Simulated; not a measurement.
The calculation's input:

```
crystal:
  lattice:
    - [0.0, 2.1245966808, 2.1245966808]
    - [2.1245966808, 0.0, 2.1245966808]
    - [2.1245966808, 2.1245966808, 0.0]
  atoms:
    - { symbol: Mg, position: [0.0, 0.0, 0.0] }
    - { symbol: O, position: [0.5, 0.5, 0.5] }
hamiltonian:
  xc: pbe
  pseudopotentials: { kind: paw }
kpoints:
  mp_grid: { grid: [11, 11, 11] }
scf:
  occupations: { method: fermi_dirac, width: 0.05 }
output:
  forces: true
  stress: true
  eigenvalues: true
  write_density: true
  write_potential: true
  elf: true
  volumetric_format: npy
```

Command:

```sh
dft run input.yaml --threads 1 --pin off --max-ram 2560MiB --backend cpu --events-out ev --progress --plain --runs-dir out
```

Below, planes, directions and counts refer to the conventional cell (a = 4.25 Å, b = 4.25 Å, c = 4.25 Å, α = 90.00°, β = 90.00°, γ = 90.00°).

Space group Fm-3m; a structure from a database of computed crystals, not necessarily the ambient phase.

All numbers below come from an electronic-structure code, Kohn-Sham DFT of a periodic cell, PBE, built-in PAW.

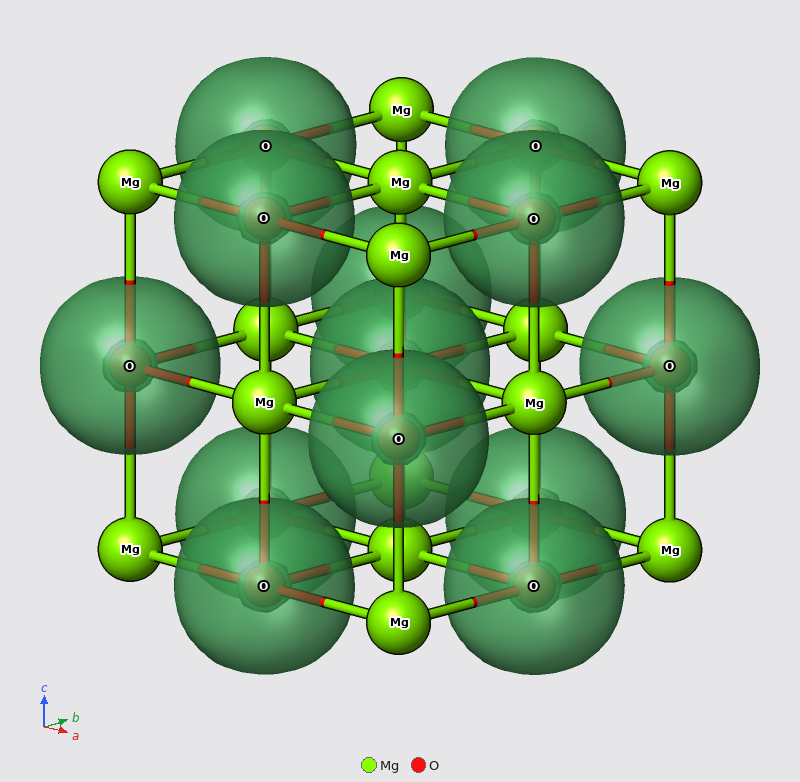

MgO. Isosurface of the electron localisation function at 0.6 (green), seen at an oblique angle. Core shells and regions of very low density are left out. Sticks mark near contacts.

In a PAW calculation such maps are meaningful between the atoms, not at the nuclei.

**Where are the electrons localised?**

The surface consists of four regions wrapped around O (the valence shell of each), counted in one cell of 8 atoms. Any copies at cell faces, edges or corners count once. Along the contacts the grid gives the following. Mg–O (2.12 Å): the ELF peaks at about 0.85 in the valence shell of O, 0.6 Å from its nucleus, and is about 0.35 at the midpoint: a largely ionic contact.

**Does the calculation make it a metal, or give it a gap?**

It is gapped, with a Kohn–Sham gap of 4.5 eV on the k-point mesh (the band edges may lie off the mesh, which would make the gap smaller).

A run of the PBE single point behind this (2 atoms in its input) needed 2.7 s on one thread of Intel Xeon at 2.3 GHz, with a peak memory of 0.3 GiB. The host was shared with other jobs. The program was a development build.
